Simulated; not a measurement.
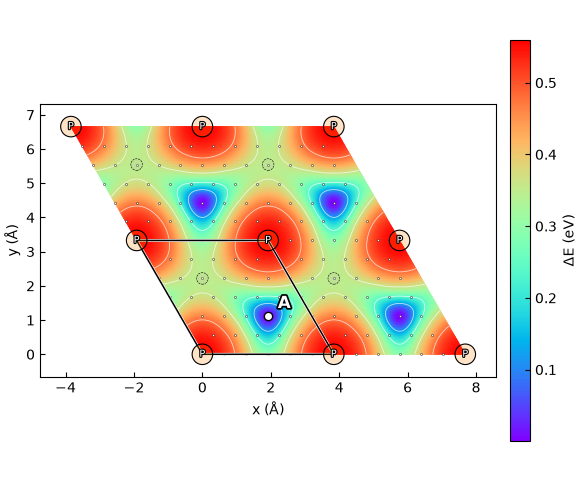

Mg on an AlP(111) slab cut from the F-43m phase, its upper half relaxed before the scan (16 atoms of substrate and one adsorbate in a 2 × 2 cell). Mg is moved over the surface cell; relaxed at each place: the height of the adsorbate's atoms; substrate rigid; the origin of the map has the adsorbate above P9. Places are given modulo a cell vector. The map is drawn in real space over the plane of the surface. The scan uses a 6 × 6 grid; 10 points were computed and 26 follow by symmetry. Places are given in fractions of the 1 × 1 surface cell. Energies are in eV, from the lowest grid point. All numbers below come from an electronic-structure code, DFT LDA, scalar-relativistic, plane waves, PAW. Settings: cutoff 420 eV, k-mesh 6×6×1, gaussian smearing 0.05 eV, no spin polarisation.

The picture shows a smooth colour map with a few white contour lines, dots at the grid points, labelled circles for the atoms of the top layer and small ones for the second layer, the outline of one cell of the 2 × 2 shown, the point A. Between grid points the surface is interpolated.

Q: Find the lowest pass out of the well at A.

A: The easiest path leads from the well at a threefold hollow, (4/6, 2/6) of the cell vectors to its copy one period on. Its highest point lies about 0.35 eV above the bottom of the first well on the interpolated surface, at about (0.26, 0.63) of the cell vectors. This is the barrier on the constrained surface; relaxing the other coordinates would change it.

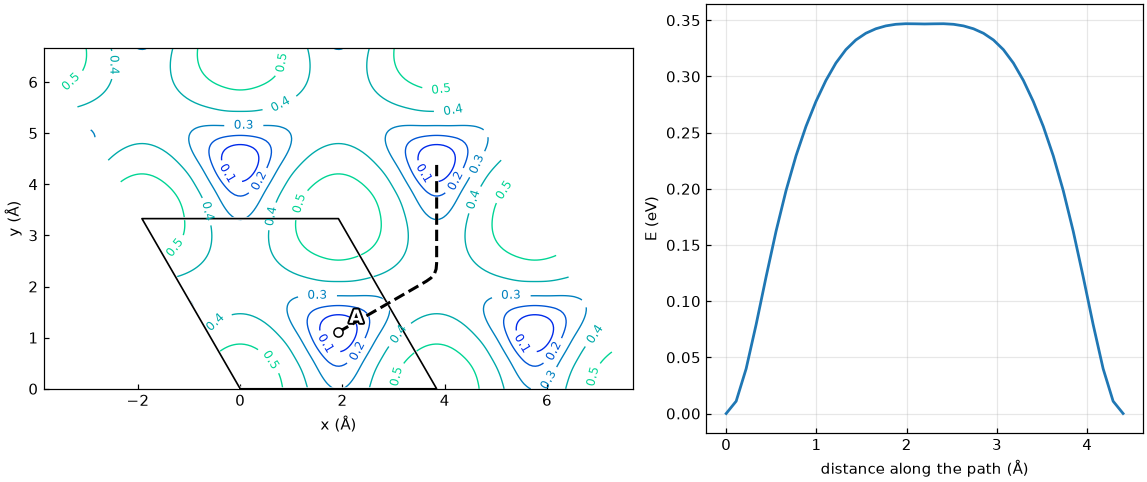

The picture shows contour lines labelled in eV, a line along the lowest path, the outline of one cell of the 2 × 2 shown, the energy along the path at the right. Between grid points the surface is interpolated.

PAW datasets: the set soft_1.

Timing: the run behind this (17 atoms in its input) took 13 min of wall time on one thread of AMD EPYC 9R45 (Zen 5). Launch command: `dft run input.yaml --threads 1 --pin off --max-ram 3072MiB --backend cpu --events-out ev --progress --plain --runs-dir out`. The host was shared, so the time is rough. The program was a development build.
